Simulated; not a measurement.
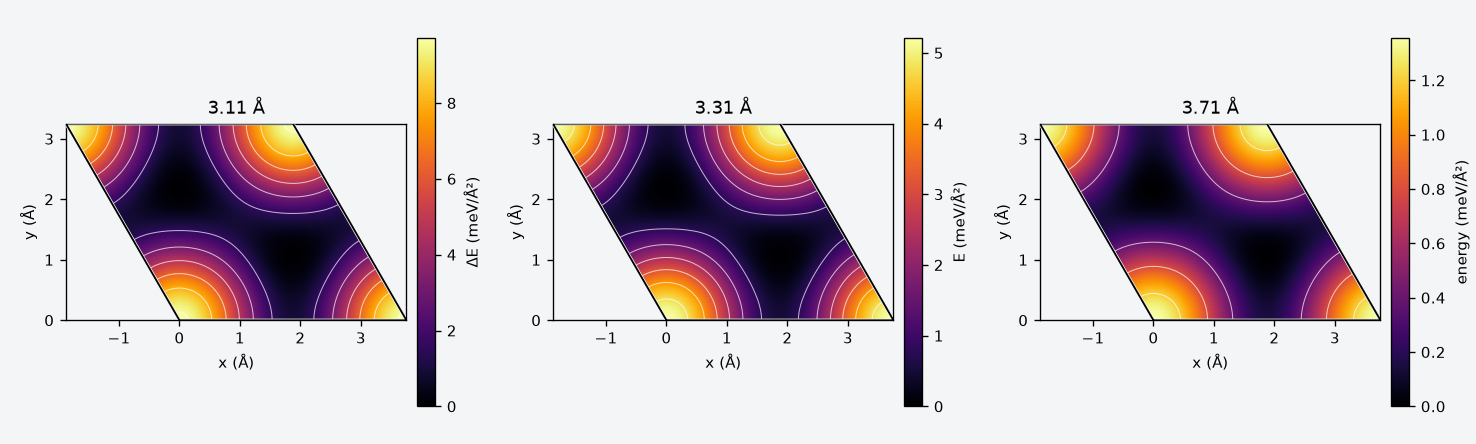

Three maps of one series, each from its own lowest grid point and on its own colour scale; the layer distance changes from map to map. A bilayer of two ZrSe₂ sheets (1T type), the upper one turned by 180 degrees about the normal (6 atoms in the cell). The upper layer of a bilayer is slid over the lower one; relaxed at each slide: nothing; the origin of the map has Se4 above Se3. Places are given modulo a cell vector. The map is drawn in real space over the plane of the slide. Grid: 6 × 6 points. Energies are in meV/Å², from the lowest grid point. At a held distance the lowest stacking need not be the one that binds best once the distance relaxes. The calculation used DFT PBE+D3(BJ), scalar-relativistic, plane waves, PAW. Settings: cutoff 420 eV, k-mesh 9×9×1, gaussian smearing 0.05 eV, no spin polarisation.

Drawn: a smooth colour map with a few white contour lines, the outline of one cell of the plane. Between grid points the surface is interpolated.

The span runs from the lowest to the highest grid point; passes are read from the interpolated surfaces.

| layer distance | lowest grid point | span (meV/Å²) | easiest pass (meV/Å²) |
| --- | --- | --- | --- |
| 3.11 Å | Se above Se of a deeper plane, the Zr behind them above Se | 9.7 | 0.93 |
| 3.31 Å | Se above Se of a deeper plane, the Zr behind them above Se | 5.2 | 0.51 |
| 3.71 Å | Se above Se of a deeper plane, the Zr behind them above Se | 1.4 | 0.15 |

One more map of the series was computed, for the layer distance 3.41 Å. What do you expect for it?

Answer. A straight line of ln(span) against the layer distance through the 3 maps has the slope −3.3 per Å (a decay length of 0.30 Å) and gives 3.67 meV/Å² at 3.41 Å. The computed span is 3.78 meV/Å², above the fit by 3 %. The lowest grid point is Se above Se of a deeper plane, the Zr behind them above Se, as for 3.11 Å, 3.31 Å and 3.71 Å. The easiest pass out of the lowest well is about 0.38 meV/Å².

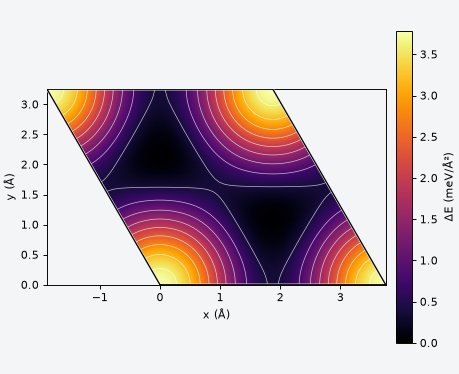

The map for 3.41 Å.

PAW datasets: the set soft_1.

Time and hardware: 4 timed runs behind this (inputs of 6 atoms) took 4.2 to 14 min of wall time each, on one thread of various AMD EPYC, Arm Neoverse and Intel Xeon processors. Launch command: `dft run input.yaml --threads 1 --pin off --max-ram 3072MiB --backend cpu --events-out ev --progress --plain --runs-dir out`. The hosts were shared, and the program was a development build.
